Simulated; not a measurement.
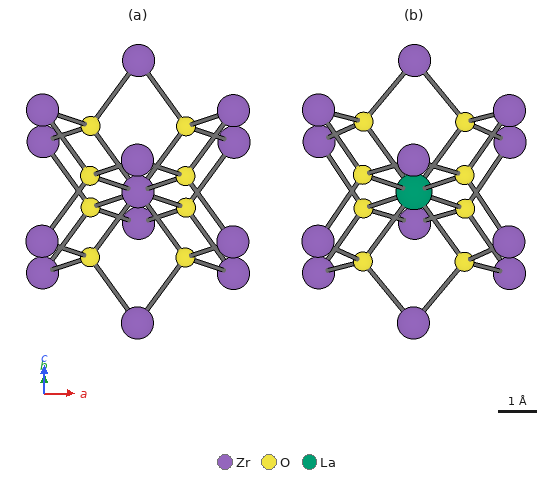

Left: perfect ZrO2. Right: the same region with one point defect, after relaxing the atoms in a supercell of 24 sites. A ball-and-stick model of the atoms within 3.8 Å of one point, seen from a free direction.

Theory: DFT, PBE, plane-wave PAW, default files, scalar-relativistic. (plane-wave cutoff 420 eV; k-point mesh 3 × 3 × 3; occupations fermi dirac; smearing width 0.01 eV; no spin polarisation) A uniform background neutralises the charged cell. The axes drawn are those of the host's conventional cell.

Which defect is it?

A zirconium atom is replaced by lanthanum.

The charge state of the cell is −1.

What does the relaxation do around it?

In the host the Zr atom has 8 O at 2.20 Å; the La atom ends with 8 O at 2.34 Å. Of the host's atoms, an oxygen atom moves furthest from its site, by 0.14 Å. Relaxing the atoms from the host's sites lowers the energy by 2.05 eV.

Limits of the set-up: the periodic images lie only 7.2 Å apart, so the values are limited by the cell's size; the cell is charged, on a uniform background, and energies carry no finite-size correction.

Cost: the run behind this (24 atoms in its input) took 46 s of wall time on one thread of Arm Neoverse V1. The command was `dft run input.yaml --threads 1 --pin off --max-ram 2560MiB --backend cpu --events-out ev --progress --plain --runs-dir out`. The machine was shared with other jobs. The program was a development build.
